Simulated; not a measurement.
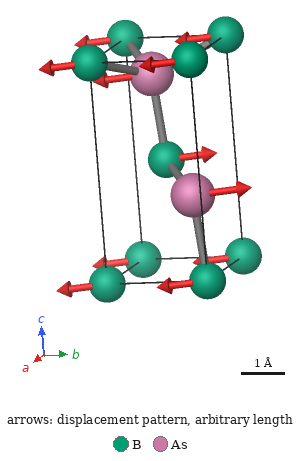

The lowest mode of a crystal of BAs, space group F-43m (No. 216), at the zone centre of a doubled cell. Displacements are drawn as red arrows; their common scale and sign are arbitrary. A ball-and-stick model of the cell of the calculation, seen slightly off an axis.

All numbers below come from an electronic-structure code, DFT PBE, scalar-relativistic, plane waves, PAW. Set-up: plane-wave cutoff 420 eV; k-point mesh 12 × 12 × 10; occupations gaussian; smearing width 0.05 eV; no spin polarisation.

Frequencies are those without the non-analytic (LO–TO) term.

Question: Is this crystal at a minimum with respect to the drawn distortion?

Answer: Yes: this softest mode has a real frequency, and so have all others here. That speaks for this wave vector alone: the rest of the zone isn't judged here. This is a doubly degenerate mode (one member of the set is drawn) at 139 cm⁻¹, the lowest level (the three translations aside). All motion is along [1 −2 0] of the drawn cell; atoms of one kind move against one another, with no net shift of any sublattice; it mainly bends the As–B bonds; the kinetic energy is shared as As 90 %, B 10 %. It changes sign from one half of the doubled cell to the other: it belongs to the zone boundary, q = (0, 0, 1/2) in the reciprocal vectors of the undoubled cell.

Cost: a run of the PBE phonon calculation behind this took 1.8 min of wall time on 2 threads of Intel Xeon 6975P-C (Granite Rapids), with a peak memory of 1.2 GiB. Launch command: `dft run input.yaml --threads 2 --pin off --max-ram 5120MiB --backend cpu --events-out ev --progress --plain --runs-dir out`. The host was shared with other jobs. The program was a development build.
